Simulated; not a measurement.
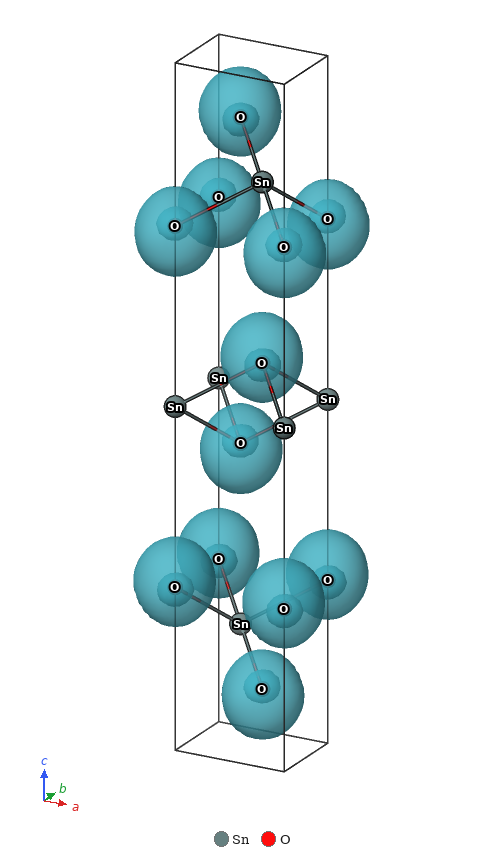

*SnO2. Isosurface of the electron localisation function at 0.7 (cyan), seen slightly off an axis. Only the valence region is drawn (cores and ρ < 0.01 e/Å³ removed). Sticks mark near contacts.*

Space group R-3m; a structure from a database of computed crystals, not necessarily the ambient phase; computed pressure about 4 GPa in this cell.

The calculation used Kohn-Sham DFT of a periodic cell, BLYP, built-in PAW.

### What do the ELF domains correspond to?

At this value the surface marks out six regions wrapped around O (the valence shell of each), counted in one cell of 9 atoms. Regions shared between cells count once. Profiles from the grid: Sn–O (2.13 Å): the ELF peaks at about 0.80 in the valence shell of O, 0.6 Å from its nucleus, and is about 0.25 at the midpoint: no shared electron pair shows on this line.

### Does the calculation give a band gap?

It is gapped, with a Kohn–Sham gap of 1.9 eV on the k-point mesh (the band edges may lie off the mesh, which would make the gap smaller).

The BLYP band structure behind this (3 atoms in its input) needed 4.6 s of wall time on 2 threads of Arm Neoverse V2, with a peak memory of 0.36 GiB. Command: `dft run input.yaml --threads 2 --pin off --max-ram 5632MiB --backend cpu --events-out ev --progress --plain --runs-dir out`. The host was shared, so the time is rough. The program was a development build.
